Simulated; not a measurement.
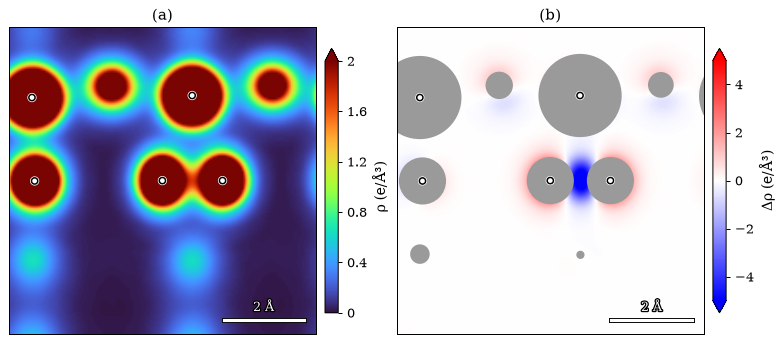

A point defect in ZrO2, in a 48-site supercell (relaxed): (a) valence pseudo-density and (b) its difference from the perfect crystal, on a plane through the defect site (centre) and two of its neighbours; periodic copies of the defect may show near the edges. Circles mark nuclei; grey discs cover the cores in (b).

Host space group I4_1/amd; k mesh 2×2×1, Gaussian smearing of 0.05 eV; spin-polarised. The host cell comes from a database of computed structures, not from a measurement. Periodic copies of the defect are only 8.3 Å apart, so its states may overlap. The defect started at one place with small seeded moments; other sites and spin states weren't tried.

These are results of DFT PBE, scalar-relativistic, plane waves, PAW, not measurements.

Q: Which defect is it: interstitial H, interstitial O or a zirconium vacancy?

A: Interstitial O: the cell holds an extra atom off the host sites. Counted by group (filled d shells left out), the cell holds 6 valence electrons more than the perfect one, and no moment.

Timing: 3 timed runs behind this (inputs of 48 to 49 atoms) took 6.2 s to 8.3 min of wall time each, on 4 threads of AMD EPYC 7R43 (Zen 3). Launch command: `dft run input.yaml --threads 4 --pin off --max-ram 10240MiB --backend cpu --events-out ev --progress --plain --runs-dir out`. The machines were shared, so the times are rough. The program was a development build.
